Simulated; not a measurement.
Read the following structure.

```xyz
8
Lattice="4.5047 0.0000 0.0000 0.0000 4.5047 0.0000 0.0000 0.0000 4.5047" Properties=species:S:1:pos:R:3 pbc="T T T"
Zr    0.0000    0.0000    0.0000
N     2.2524    0.0000    0.0000
Zr    0.0000    2.2524    2.2524
N     2.2524    2.2524    2.2524
Zr    2.2524    0.0000    2.2524
N     0.0000    0.0000    2.2524
Zr    2.2524    2.2524    0.0000
N     0.0000    2.2524    0.0000
```

**What does this file describe?**

Its composition is ZrN. The space group is Fm-3m (No. 225); the lattice is face-centred cubic. Its structure type: rock salt (NaCl type). Content of the cell: 4 Zr, 4 N (Z = 4).

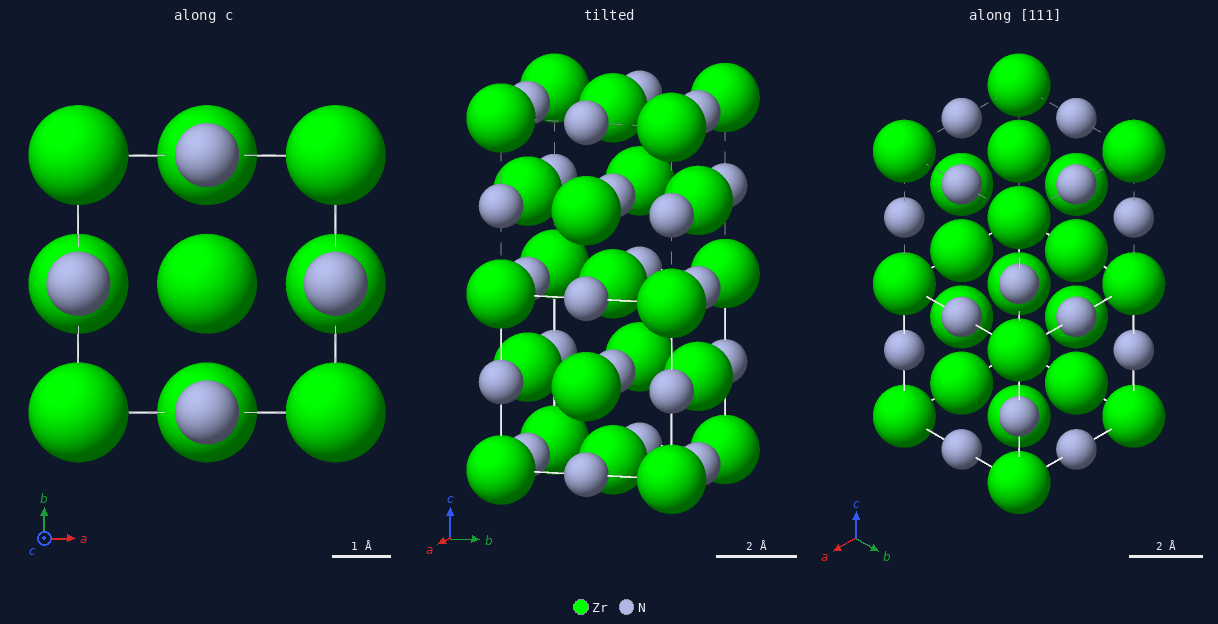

View along the c axis, slightly off an axis and along [111], drawn as a spheres-only model. One conventional unit cell is drawn solid; the view covers 1×1×2 cells. Colours: zirconium green, nitrogen light blue.

The structure comes from a structure as deposited in the Crystallography Open Database. The cell was then strained or its atoms displaced on purpose. It was run through an electronic-structure code as a DFT input.

Time and hardware: the LDA phonon run behind this took 63 s on one thread of Intel Xeon at 2.5 GHz (Skylake/Cascade Lake), with a peak memory of 0.64 GiB. Command: `dft run input.yaml --threads 1 --pin off --max-ram 3072MiB --backend cpu --events-out ev --progress --plain --runs-dir out`. The host was shared, and the program was a development build.
